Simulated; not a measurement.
In16O25 (cell with a defect)

```
In O
1.0
    -5.57524   -3.21886    4.91903
     5.57524   -3.21886    4.91903
     0.00000    6.43773    4.91903
In O
16 25
Direct
  0.64560 0.63996 0.63693
  0.14255 0.13898 0.64961
  0.13814 0.63862 0.13622
  0.64718 0.13733 0.14093
  0.86017 0.85656 0.84845
  0.35917 0.35353 0.86108
  0.36061 0.86121 0.36201
  0.86188 0.35197 0.35700
  0.35521 0.33694 0.36190
  0.86401 0.85584 0.35855
  0.85845 0.35612 0.85461
  0.36250 0.85130 0.86002
  0.14336 0.13505 0.13948
  0.66232 0.64393 0.13614
  0.64303 0.14074 0.64342
  0.14793 0.63672 0.63812
  0.60422 0.24081 0.39632
  0.10804 0.74559 0.39371
  0.10154 0.24673 0.90030
  0.61054 0.75001 0.89240
  0.24907 0.38858 0.60573
  0.75238 0.89758 0.59777
  0.75839 0.39485 0.10169
  0.25370 0.89100 0.10451
  0.42291 0.59170 0.34204
  0.90092 0.09825 0.24899
  0.90098 0.59880 0.74502
  0.40035 0.09816 0.75294
  0.40197 0.75376 0.60813
  0.89864 0.24605 0.60151
  0.90349 0.75617 0.09610
  0.39921 0.23371 0.10287
  0.60216 0.39704 0.74907
  0.10478 0.89439 0.74909
  0.10758 0.39447 0.24947
  0.60473 0.89164 0.24860
  0.76532 0.59989 0.39511
  0.24288 0.09578 0.40194
  0.24565 0.59720 0.89008
  0.75311 0.10047 0.89641
  0.40778 0.57585 0.15703
```

Level of theory: DFT PBE, scalar-relativistic, plane waves, PAW.

The density is the valence pseudo-density of a PAW calculation; it isn't the true density close to the nuclei.

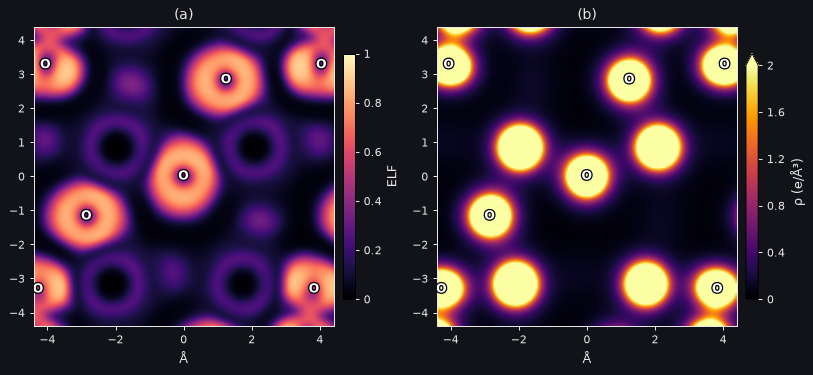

Figure 1. (a) ELF; (b) valence electron density on the (100) plane of the calculation cell.

Q: Interpret the plot.

A: The section cuts through O sites. Atoms just off the plane (In, 0.3 Å away) can leave unmarked features too. Between the atoms the lowest density in this plane is 0.03 e/Å³.

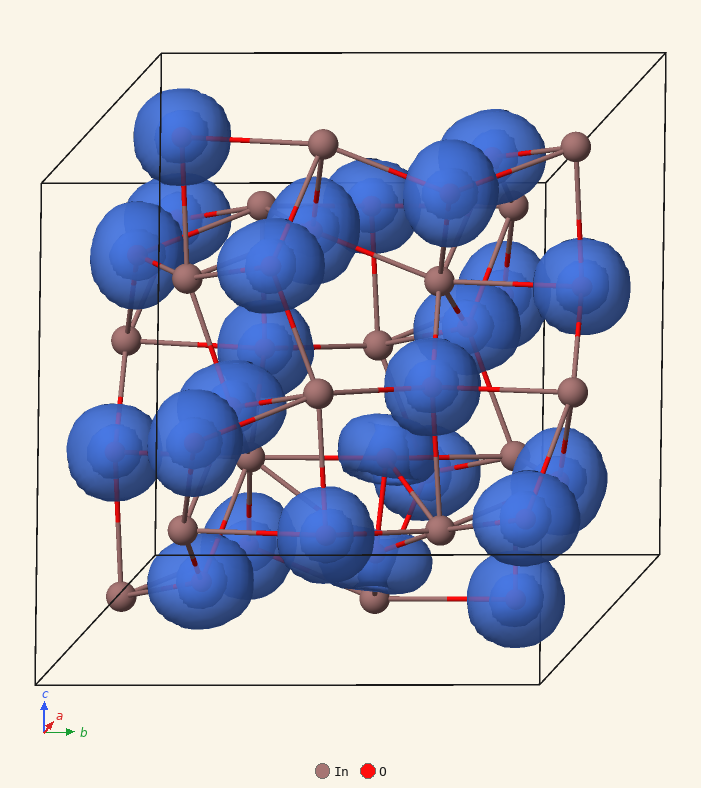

Figure 2. Isosurface of the electron localisation function at 0.75 (blue), seen at an oblique angle. Only the valence region is drawn (cores and ρ < 0.01 e/Å³ removed). Sticks mark near contacts.

Q: What do the ELF domains correspond to?

A: At this value the surface marks out 25 regions wrapped around O (the valence shell of each), counted in one cell of 41 atoms. Regions shared between cells count once. Along the contacts the grid gives the following. O–O (1.52 Å): the ELF peaks at about 0.65 between the atoms. In–O (2.11 Å): the ELF peaks at about 0.80 in the valence shell of O, 0.6 Å from its nucleus, and is about 0.15 at the midpoint (no localised pair shows between them).

Q: Does the calculation make it a metal, or give it a gap?

A: It is gapped, with a Kohn–Sham gap of 1.9 eV at the computed k-points, an upper bound to the gap of this method.

Time and hardware: the PBE relaxation behind this (41 atoms in its input) needed 8.3 min of wall time on 4 threads of Arm Neoverse V1, with a peak memory of 2.4 GiB. Launch command: `dft run input.yaml --threads 4 --pin off --max-ram 10240MiB --backend cpu --events-out ev --progress --plain --runs-dir out`. The host was shared, so the time is rough. The program was a development build.
